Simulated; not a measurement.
HfN: geometry relaxation

System: HfN (Fm-3m, 2 atoms in the cell).
Method: DFT, PBEsol, plane waves, PAW.

The structure derives from an entry of the Crystallography Open Database.

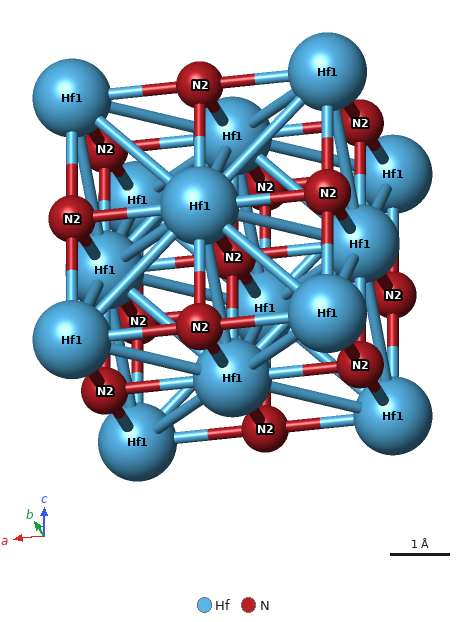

Fig. 1: The structure as given in the input (ball-and-stick view of the cell 4 times as large as that of the calculation, set on its symmetry axes, seen at an oblique angle; atoms are numbered from 1 in the order of the input).

Input:
```yaml
crystal:
  lattice:
    - [0.0, 2.2511619669, 2.2511619669]
    - [2.2511619669, 0.0, 2.2511619669]
    - [2.2511619669, 2.2511619669, 0.0]
  atoms:
    - { symbol: Hf, position: [0.0, 0.0, 0.0] }
    - { symbol: "N", position: [0.5, 0.5, 0.5] }
basis:
  ecutwfc: 420
kpoints:
  mp_grids: { grid: [16, 16, 16] }
hamiltonian:
  xc: pbesol
scf:
  occupations: { method: fermi_dirac, width: 0.15 }
  max_iter: 50
output:
  forces: true
  eigenvalues: true
  stress: true
relax:
  adjacent_minimum: "off"
  f_tol: 0.001
  max_steps: 60
  cell: { stress_tol: 0.02, p_target: 7.0 }
```

Run as:
```bash
dft run input.yaml --threads 1 --pin off --max-ram 3072MiB --backend cpu --events-out ev --progress --plain --runs-dir out
```

Log:
```
Error: YAML parse error: error: line 12 column 3: unknown field `mp_grids`, expected one of mp_grid, list, band_path, initial_grid, further_shifts
  --> <input>:12:3
   |
10 |   ecutwfc: 420
11 | kpoints:
12 |   mp_grids: { grid: [16, 16, 16] }
   |   ^ unknown field `mp_grids`, expected one of mp_grid, list, band_path, initial_grid, further_shifts
13 | hamiltonian:
14 |   xc: pbesol
   |
```

What the run reported:

- outcome: refused by the program
- space group (tolerance 0.01 Å): Fm-3m (225)
- hardware: 1 thread of AMD EPYC (Zen 5), 64 GiB of memory available, shared host

What went wrong:

The input was spoiled on purpose: a misspelt key (`kpoints.mp_grid`). The program refused the input: “YAML parse error: error: line 12 column 3: unknown field `mp_grids`, expected one of mp_grid, list, band_path, initial_grid, further_shifts --> <input>:12:3 | 10 | ecutwfc: 420 11 | kpoints: 12 | mp_grids: { grid: [16, 16, 16] } | ^ unknown field `mp_grids`, expected one of mp_grid, list, band_path, initial_grid, …” Results are sensitive to the k-point mesh.

The run behind this (2 atoms in its input) lasted 0.02 s of wall time on one thread of AMD EPYC 9R45 (Zen 5). The machine was shared, and the program was a development build.
